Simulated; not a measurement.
Density-of-states calculation, with input and output: FeCO₃ (part 2 of 2)

FeCO₃ (20 atoms in the cell); DFT with PBE, PAW plane waves, Ueff = 4.4 eV on Fe d; Ueff = 3.29 eV on O p, spin-polarised; cutoff 420 eV, 3×4×5 k-mesh, cold smearing of 0.226 eV, collinear spins. The structure derives from an entry of the Crystallography Open Database.

**Output, continued**
```
  k-point 1 ↑: bands = ["-72.3100", "-72.3070", "-72.3042", "-72.2977", "-38.4583", "-38.4575", "-38.4567", "-38.4556", "-38.4517", "-38.4458", "-38.4450", "-38.4442", "-38.4291", "-38.4218", "-38.4189", "-38.4152", "-11.8944", "-11.2229", "-10.9991", "-10.5848", "-8.3729", "-8.0573", "-8.0029", "-7.9395", "-7.7313", "-7.5023", "-7.4857", "-7.4531", "1.6218", "1.6756", "1.8702", "2.3955", "2.4697", "3.1036", "3.2192", "3.2347", "3.3435", "3.4557", "3.6025", "3.7627", "4.1102", "4.6372", "4.8506", "6.0454", "6.5013", "6.6064", "6.9961", "7.0987", "7.2334", "7.5045", "7.5221", "7.5669", "7.6178", "7.6352", "7.8537", "8.0144", "8.2080", "8.3059", "8.8801", "8.9571", "9.1827", "9.1923", "9.6432", "9.8923", "11.3460", "11.7240", "11.7590", "11.8229", "11.9103", "11.9897", "12.0729", "12.0935", "12.1908", "12.3363", "12.6495", "12.7347", "15.8507", "16.0391", "16.7991", "17.1022", "17.3166", "17.3634", "17.4043", "17.5126", "17.5992", "17.7929", "17.9011", "18.7774", "20.5256", "22.1944", "23.2020", "24.1279", "24.3448", "24.4958", "24.9799", "25.6037", "25.6749", "26.0857", "26.4345", "27.2457", "27.4570", "27.5496", "27.8190", "28.1572"]
  k-point 2 ↑: bands = ["-72.3082", "-72.3049", "-72.3042", "-72.3016", "-38.4559", "-38.4546", "-38.4538", "-38.4532", "-38.4496", "-38.4494", "-38.4488", "-38.4470", "-38.4260", "-38.4219", "-38.4211", "-38.4187", "-11.5285", "-11.2844", "-11.2042", "-10.8264", "-8.0796", "-8.0111", "-7.8674", "-7.8400", "-7.7133", "-7.7037", "-7.6535", "-7.5982", "1.4939", "1.5766", "1.8830", "1.9051", "2.8650", "3.2558", "3.2922", "3.4890", "3.5361", "3.5466", "3.7943", "3.8567", "4.2063", "4.7800", "4.9851", "5.2296", "6.7165", "6.8320", "6.9752", "7.0200", "7.1633", "7.2001", "7.2027", "7.3295", "8.0435", "8.1149", "8.1681", "8.2350", "8.2668", "8.3054", "8.6615", "8.6672", "8.9612", "9.0370", "9.0896", "9.5142", "11.6681", "11.7796", "11.8642", "11.9055", "11.9947", "12.0531", "12.1743", "12.1766", "12.1940", "12.2738", "12.4384", "12.5120", "15.7659", "16.5869", "16.6530", "16.6757", "17.3544", "17.4248", "17.4254", "17.4915", "17.5355", "17.7880", "17.8967", "18.1516", "21.8100", "22.6117", "22.7191", "23.5584", "24.4643", "24.8187", "25.2448", "25.3222", "25.7071", "25.7667", "26.5868", "26.6941", "27.0577", "27.7179", "27.9678", "28.1044"]
  k-point 23 ↓: bands = ["-72.3080", "-72.3080", "-72.3036", "-72.3036", "-38.4577", "-38.4577", "-38.4551", "-38.4551", "-38.4526", "-38.4526", "-38.4448", "-38.4448", "-38.4224", "-38.4224", "-38.4178", "-38.4178", "-11.2747", "-11.2747", "-10.8847", "-10.8847", "-8.4085", "-8.4085", "-8.1348", "-8.1348", "-7.7447", "-7.7447", "-7.4819", "-7.4819", "1.8442", "1.8442", "2.6958", "2.6958", "3.0205", "3.0205", "3.3695", "3.3695", "3.4642", "3.4642", "4.2779", "4.2779", "4.7025", "4.7025", "5.0176", "5.0176", "6.3021", "6.3021", "6.4594", "6.4594", "7.1920", "7.1920", "7.2621", "7.2621", "7.5027", "7.5027", "7.5485", "7.5485", "8.7721", "8.7721", "8.9108", "8.9108", "9.0028", "9.0028", "9.3740", "9.3740", "11.3058", "11.3058", "11.6673", "11.6673", "11.7698", "11.7698", "11.9673", "11.9673", "12.7389", "12.7389", "12.7911", "12.7911", "15.8794", "15.8794", "16.9072", "16.9072", "17.0274", "17.0274", "17.4496", "17.4496", "17.6895", "17.6895", "19.0752", "19.0752", "21.9257", "21.9257", "23.2239", "23.2239", "24.2351", "24.2351", "25.2240", "25.2240", "25.4490", "25.4490", "26.2144", "26.2144", "27.6118", "27.6118", "28.1552", "28.1552"]
Occupation matrices written to [file]
--- Löwdin populations: 20 sites ---
  site symbol       q [e]    m [muB]
     0     Fe     15.1082     0.0000
     1     Fe     15.1082     0.0000
     2     Fe     15.1082     0.0000
     3     Fe     15.1082     0.0000
     4      C      3.2439     0.0000
     5      C      3.2439     0.0000
     6      C      3.2439     0.0000
     7      C      3.2439     0.0000
     8      O      6.4704     0.0000
     9      O      6.4704     0.0000
    10      O      6.4704     0.0000
    11      O      6.4704     0.0000
    12      O      6.4704     0.0000
    13      O      6.4704     0.0000
    14      O      6.4704     0.0000
    15      O      6.4704     0.0000
    16      O      6.4704     0.0000
    17      O      6.4704     0.0000
    18      O      6.4704     0.0000
    19      O      6.4704     0.0000
  spilling = 0.006233 (of n_electrons = 152.000000)
--- Bader charges: 20 sites ---
  site symbol  charge [e]  shift [e]    m [muB]
     0     Fe      1.3645     0.0108     0.0000
     1     Fe      1.3645     0.0108     0.0000
     2     Fe      1.3644     0.0108     0.0000
     3     Fe      1.3645     0.0108     0.0000
     4      C      2.3603     0.0134     0.0000
     5      C      2.3603     0.0134     0.0000
     6      C      2.3603     0.0134     0.0000
     7      C      2.3603     0.0134     0.0000
     8      O     -1.2417     0.0009     0.0000
     9      O     -1.2417     0.0009     0.0000
    10      O     -1.2415     0.0009     0.0000
    11      O     -1.2415     0.0009     0.0000
    12      O     -1.2415     0.0009     0.0000
    13      O     -1.2415     0.0009     0.0000
    14      O     -1.2417     0.0009     0.0000
    15      O     -1.2417     0.0009     0.0000
    16      O     -1.2415     0.0009     0.0000
    17      O     -1.2415     0.0009     0.0000
    18      O     -1.2415     0.0009     0.0000
    19      O     -1.2415     0.0009     0.0000
  estimated error of the sums over rays = 5.1e-4 e
```

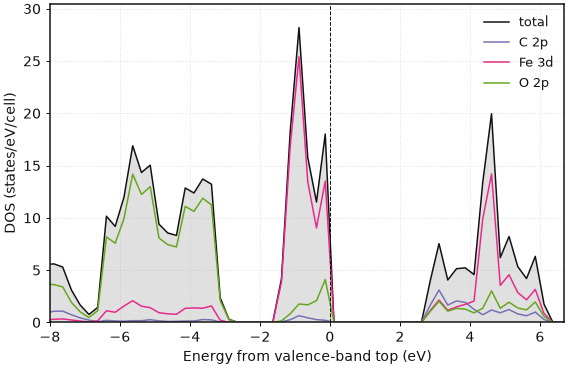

*Density of states (projected on Löwdin-orthogonalised atomic shells), with energies from the valence-band top.*

There is a gap of 2.70 eV on the k-point mesh.

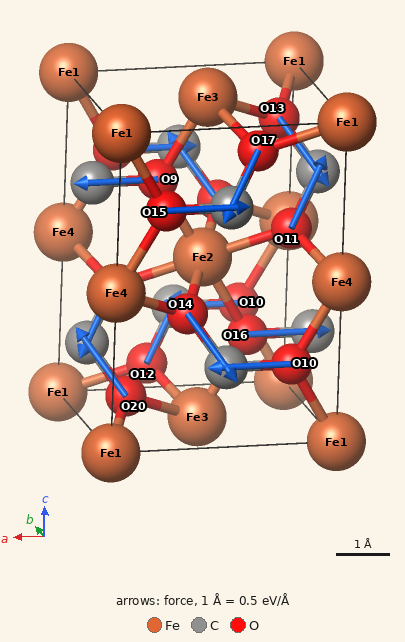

*Forces on the atoms as blue arrows (ball-and-stick view of the reduced cell, seen slightly off an axis; atoms are numbered from 1 in the order of the input).*

The largest act on all 12 O atoms (0.82 eV/Å). The geometry is not a stationary point of this energy.

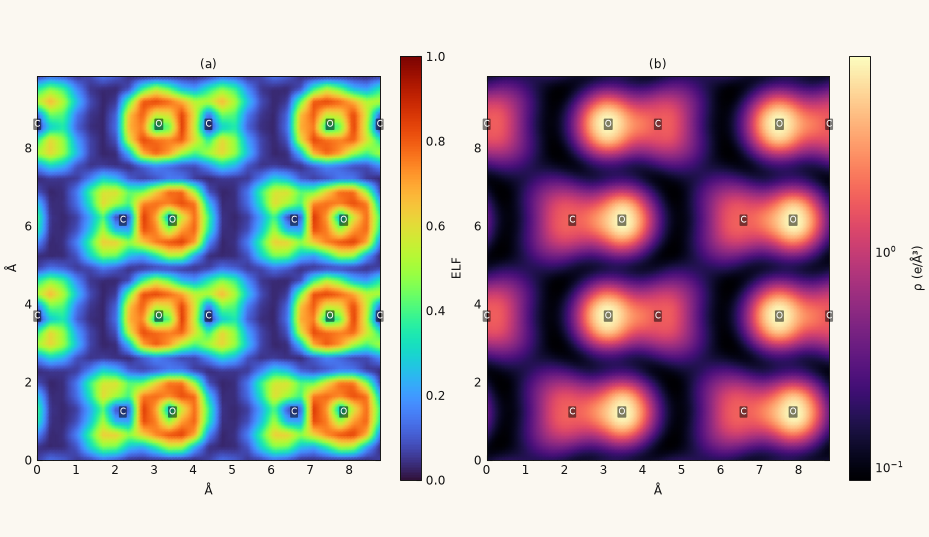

*(a) electron localisation function; (b) valence pseudo-density on the plane of lattice vectors 2 and 3 of the input at fractional height 0.750 along vector 1, 2 × 2 cells, interpolated from points about 0.3 Å apart.*

The plane passes within 0.2 Å of C and O sites. The density in this plane falls to 0.088 e/Å³ at its lowest. The fields are smooth PAW fields, not the true ones close to the nuclei.

The run was set up as follows.

**Input file**
```yaml
crystal:
  lattice:
    - [0.0, 2.53390555, 8.42498703]
    - [4.38885389, 0.0, 0.0]
    - [0.0, -2.53390555, 4.21249351]
  atoms:
    - { symbol: Fe, position: [0.0, 0.0, 0.0] }
    - { symbol: Fe, position: [0.5, 0.5, 0.0] }
    - { symbol: Fe, position: [0.0, 0.5, 0.5] }
    - { symbol: Fe, position: [0.5, 0.0, 0.5] }
    - { symbol: C, position: [0.25, 0.0, 0.25] }
    - { symbol: C, position: [0.75, 0.5, 0.25] }
    - { symbol: C, position: [0.25, 0.5, 0.75] }
    - { symbol: C, position: [0.75, 0.0, 0.75] }
    - { symbol: O, position: [0.25, 0.2898, 0.25] }
    - { symbol: O, position: [0.75, 0.7898, 0.25] }
    - { symbol: O, position: [0.3949, 0.8551, 0.9602] }
    - { symbol: O, position: [0.8949, 0.3551, 0.9602] }
    - { symbol: O, position: [0.1051, 0.8551, 0.5398] }
    - { symbol: O, position: [0.6051, 0.3551, 0.5398] }
    - { symbol: O, position: [0.25, 0.2102, 0.75] }
    - { symbol: O, position: [0.75, 0.7102, 0.75] }
    - { symbol: O, position: [0.1051, 0.6449, 0.0398] }
    - { symbol: O, position: [0.6051, 0.1449, 0.0398] }
    - { symbol: O, position: [0.3949, 0.6449, 0.4602] }
    - { symbol: O, position: [0.8949, 0.1449, 0.4602] }
kpoints:
  mp_grid: { grid: [3, 4, 5], shift: [0.5, 0.0, 0.0] }
magnetization:
  spin_polarized: true
scf:
  occupations: { method: cold, width: 0.226 }
  lower_state_search: "off"
  max_iter: 200
hamiltonian:
  pseudopotentials: { kind: paw }
  xc: pbe
  hubbard:
    projectors: all-electron-ortho-atomic
    sites:
      - { species: Fe, l: d, u_eff: 4.4 }
      - { species: O, l: p, u_eff: 3.29 }
basis:
  ecutwfc: 420
  fft_grid_basis: typed
output:
  forces: true
  stress: true
  eigenvalues: true
  bader: true
  populations: true
  elf: true
  write_potential: true
  volumetric_format: npy
  dos:
    e_range: [-12, 8]
    de: 0.05
    projected: { site_lists: { C: [C], Fe: [Fe], O: [O] } }
checkpoint:
  read: saved_state
```

**Key numbers**

| quantity | value |
| --- | --- |
| outcome | converged |
| space group (tolerance 0.01 Å) | R-3c (167) |
| electrons treated | 152 |
| free energy | −25697.6833 eV |
| Fermi energy | 14.309 eV |
| gap on the k-point mesh | 2.70 eV |
| net moment of the cell | 0.00 μB |
| integrated absolute moment | 0.00 μB |
| pressure | 49.13 GPa |
| largest force (length of the vector) | 0.822 eV/Å |
| hardware | 4 threads of an x86-64 CPU, shared host |
| wall time | 43 s (CPU time 2.9 min) |
| peak memory | 1.2 GiB |

**Remarks**

Warnings of the run: spin is on but no starting moments are given; no lower state was ruled out. The cell is under a pressure of 49 GPa at this level, so it is not at its volume of zero pressure.
